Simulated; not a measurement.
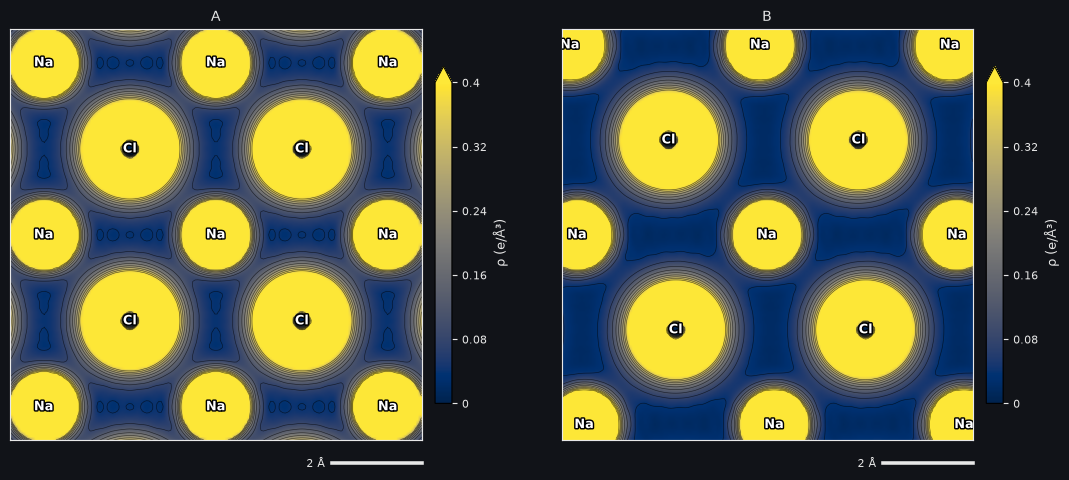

NaCl. The valence charge density (pseudo) of two cells that differ in size and shape, on the (101) plane of each (indices in the axes of the calculation cell), at one length scale and on one colour scale; one has 20.1 and the other 27.5 Å³ an atom.

All numbers below come from an electronic-structure code, DFT PBE, scalar-relativistic, plane waves, PAW.

In a PAW calculation such maps are meaningful between the atoms, not at the nuclei.

The larger cell:

```
CELL_PARAMETERS angstrom
0.00000 3.05829 2.94502
3.05829 0.00000 2.94502
3.05829 3.05829 0.00000
ATOMIC_POSITIONS crystal
Na 0.00000 0.00000 0.00000
Cl 0.50000 0.50000 0.50000
```

The smaller cell: a = 3.845 Å, b = 3.845 Å, c = 3.845 Å, α = 60.00°, β = 60.00°, γ = 60.00°.

### Which panel shows the smaller cell, and what does the compression change?

Panel A is the smaller cell, by 27 % in volume. From the larger cell to the smaller, the shortest Na–Cl contact goes from 2.95 to 2.72 Å, and the density at its midpoint from 0.11 to 0.16 e/Å³; the pressure goes from −2.7 to 4.6 GPa; the Kohn–Sham gap goes from 4.4 eV to 5.6 eV.

Run times: of two timed runs behind this (PBE single point; inputs of 2 atoms), the shorter needed 1.5 s of wall time and the longer 3.1 s, on one thread of Arm Neoverse V1. The hosts were shared with other jobs. The program was a development build.
